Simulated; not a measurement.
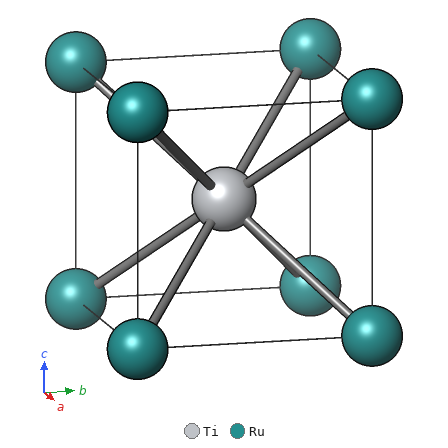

System: TiRu, space group Pm-3m (No. 221). The picture shows the conventional cell.

The given structure:
```xyz
2
Lattice="3.0813 0.0000 0.0000 0.0000 3.0813 0.0000 0.0000 0.0000 3.0813" Properties=species:S:1:pos:R:3 pbc="T T T"
Ti    1.5406    1.5406    1.5406
Ru    0.0000    0.0000    0.0000
```

Calculation: third-order Birch-Murnaghan fit to density functional energies at scaled volumes of the given relaxed cell, shape and atoms relaxed at each volume (as far as symmetry leaves them free); energies count from the fitted minimum; plane waves with PAW datasets, Γ-centred k mesh. Level: PBE, no spin polarisation.

- wave cutoff: 420 eV
- k mesh: 18×18×18
- occupations: Gaussian
- smearing width: 0.1 eV

What does the calculation give for the energy above the minimum and pressure against volume? The volume takes the values 12.872, 13.311, 13.750, 14.189, 14.627, 15.066, 15.505, 16.090 Å³/atom.

A third-order Birch–Murnaghan fit gives V0 = 14.63 Å³/atom, B0 = 214 GPa and B′ = 4.3. The energy above the minimum is 176.3 meV/atom at volume 12.872 Å³/atom and 82.6 meV/atom at 16.090 Å³/atom; the lowest computed point is at volume 14.627 Å³/atom (0.0 meV/atom). The pressure falls from 36.01 GPa at volume 12.872 Å³/atom to −16.58 GPa at 16.090 Å³/atom, and changes sign near 14.63 Å³/atom. The solid is metallic at every point.

```tsv
volume (Å³/atom)	energy above the minimum (meV/atom)	pressure (GPa)
12.872	176.3	36.01
13.311	93.5	24.75
13.750	39.2	15.15
14.189	9.2	6.97
14.627	0.0	-0.01
15.066	8.4	-5.94
15.505	31.8	-11.00
16.090	82.6	-16.58
```

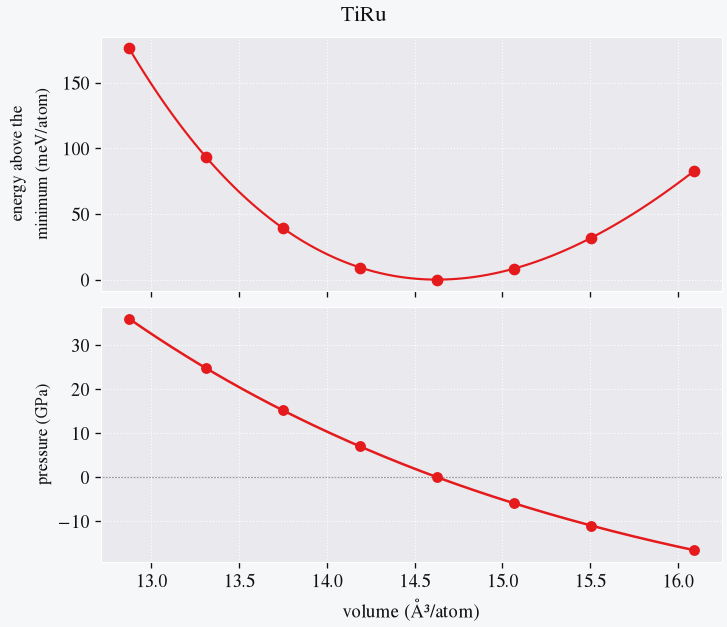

Wall-clock times with 2 atoms in the input, where recorded: PBE single point (7 runs), 7.6 to 12 s each; PBE cell relaxation, 52 s. They ran on one thread of AMD EPYC (Zen 3). Launch command: `dft run input.yaml --threads 1 --pin off --max-ram 2560MiB --backend cpu --events-out ev --progress --plain --runs-dir out`. Each time covers all that its run computed. The hosts were shared, and the program was a development build.
